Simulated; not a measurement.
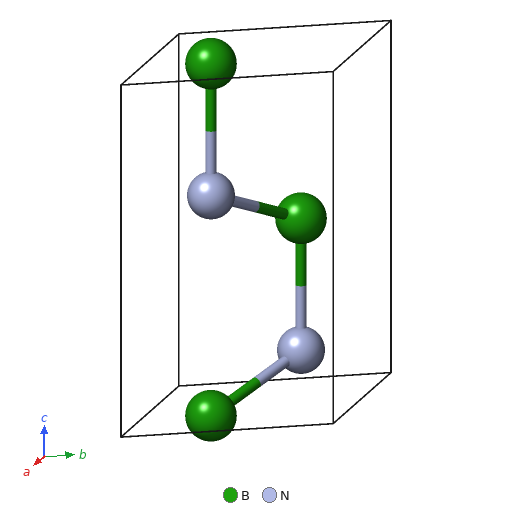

System: BN, space group P6_3mc (No. 186). The picture shows the cell.

Input file:
```
crystal:
  lattice:
    - [2.5044166008, 0.0, 0.0]
    - [-1.2522083004, 2.168888398, 0.0]
    - [0.0, 0.0, 4.1442624929]
  atoms:
    - { symbol: B, position: [0.6666666667, 0.3333333333, 0.9995684046] }
    - { symbol: B, position: [0.3333333333, 0.6666666667, 0.4995684046] }
    - { symbol: "N", position: [0.6666666667, 0.3333333333, 0.6254315954] }
    - { symbol: "N", position: [0.3333333333, 0.6666666667, 0.1254315954] }
basis:
  ecutwfc: 420
kpoints:
  mp_grid: { grid: [12, 12, 6] }
hamiltonian:
  xc: pbesol
scf:
  occupations: { method: fixed }
output:
  forces: true
  stress: true
  eigenvalues: true
  polarization: {}
elastic:
  mode: relaxed_ion
  stencil: two_point
```

Run as:
```bash
dft run input.yaml --threads 1 --pin off --max-ram 3072MiB --backend cpu --events-out ev --progress --plain --runs-dir out
```

Calculation: proper piezoelectric stress tensor of an insulator from Berry phases at small strains, Voigt columns xx yy zz yz xz xy, Cartesian axes of the cell vectors; plane waves with PAW datasets, Γ-centred k mesh. Level: PBEsol, no spin polarisation.

| setting | value |
| --- | --- |
| wave cutoff | 420 eV |
| k mesh | 12×12×6 |
| occupations | fixed |
| pressure | 18 GPa |
| ions | relaxed |
| strain amplitude | 0.002 |

What does the calculation give for the piezoelectric tensor e in Voigt notation?

The largest component is e33 = 0.680 C/m². Five components exceed 1 % of the largest: e15 = −0.223, e24 = −0.223, e31 = −0.202, e32 = −0.202, e33 = 0.680 C/m².

```json
{"": "x", "xx": "0.000", "yy": "0.000", "zz": "0.000", "yz": "0.000", "xz": "-0.223", "xy": "0.000"}
{"": "y", "xx": "0.000", "yy": "0.000", "zz": "0.000", "yz": "-0.223", "xz": "0.000", "xy": "0.000"}
{"": "z", "xx": "-0.202", "yy": "-0.202", "zz": "0.680", "yz": "0.000", "xz": "0.000", "xy": "0.000"}
```

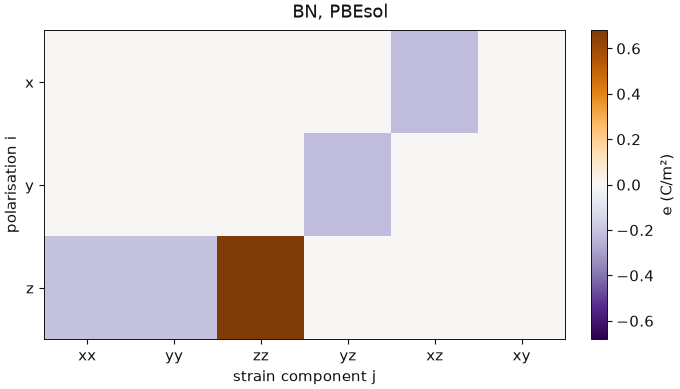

A run of the PBEsol elastic-constant calculation behind this (4 atoms in its input) took 2.2 min of wall time on one thread of Arm Neoverse V2, with a peak memory of 0.38 GiB. The host was shared, so the time is rough. The program was a development build.
